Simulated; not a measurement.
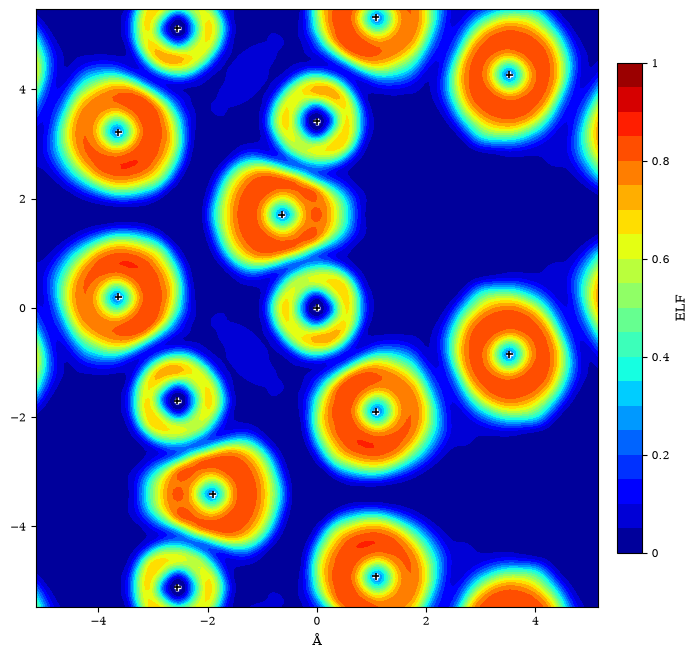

The ELF on a plane through atoms (crosses mark nuclei in the plane).

All numbers below come from Kohn-Sham DFT of a periodic cell, PBE, built-in PAW.

Candidates:
A. TiO2, a = 2.95 Å, b = 9.59 Å, c = 10.24 Å, α = 90.00°, β = 90.00°, γ = 90.00°. Space group Cmcm; a structure from a database of computed crystals, not necessarily the ambient phase; not relaxed (largest force 0.5 eV/Å); computed pressure about −3 GPa in this cell; the program warned that the cutoff is below the recommended one.
B. FeSi2, a = 2.68 Å, b = 2.68 Å, c = 5.13 Å, α = 90.00°, β = 90.00°, γ = 90.00°. Space group P4/mmm; not relaxed (largest force 0.5 eV/Å); computed pressure about 4 GPa in this cell.
C. BaTiO3, a = 5.13 Å, b = 5.37 Å, c = 5.63 Å, α = 116.15°, β = 95.57°, γ = 108.94°. Space group P1; not relaxed (largest force 0.8 eV/Å); computed pressure about 15 GPa in this cell.

**Which candidate gave the map?**

Candidate A: TiO2 on the (100) plane of the conventional cell, which holds Ti and O. Ti–O (1.83 Å): the ELF peaks at about 0.80 in the valence shell of O, 0.6 Å from its nucleus, and is about 0.25 at the midpoint; no shared electron pair shows on this line.

Timing: 3 timed runs behind this (PBE single point; inputs of 3 to 12 atoms) took 1.6 to 6.5 s of wall time each, on 2 to 4 threads of Arm Neoverse N1 or Arm Neoverse V1. Launch command of the longest: `dft run input.yaml --threads 4 --pin off --max-ram 11264MiB --backend cpu --events-out ev --progress --plain --runs-dir out`. The hosts were shared, so the times are rough. The program was a development build.
